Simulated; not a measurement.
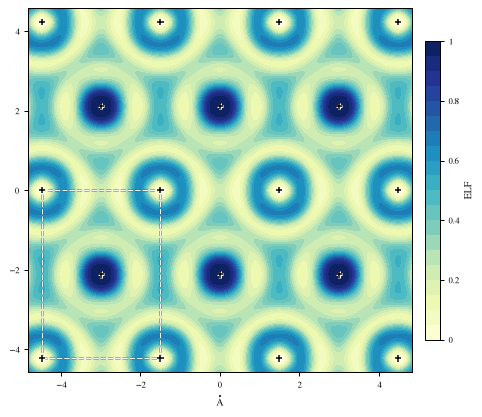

The electron localisation function on a plane through atoms (crosses mark nuclei in the plane).

Theory: DFT r2SCAN, scalar-relativistic, plane waves, PAW.

Candidates:
A. FeCo, a = 2.84 Å, b = 2.84 Å, c = 2.84 Å, α = 90.00°, β = 90.00°, γ = 90.00°. Space group Pm-3m; spin-polarised.
B. C, a = 2.46 Å, b = 2.46 Å, c = 7.05 Å, α = 90.00°, β = 90.00°, γ = 120.00°. Space group P6₃/mmc.
C. TiCo, a = 2.99 Å, b = 2.99 Å, c = 2.99 Å, α = 90.00°, β = 90.00°, γ = 90.00°. Space group Pm-3m; a cell that goes back to a database of computed crystals (as listed there, or changed since), not necessarily the ambient phase; spin-polarised.

Q: Which candidate gave the map?

A: Candidate C: TiCo on the (101) plane of the conventional cell, which holds Ti and Co. Ti–Co (2.59 Å): the ELF is about 0.25 at the midpoint (no localised pair shows between them).

Timing: 3 timed runs behind this (inputs of 2 to 4 atoms) took 40 to 43 s of wall time each, on one thread of Intel Xeon 6975P-C (Granite Rapids). The hosts were shared, and the program was a development build.
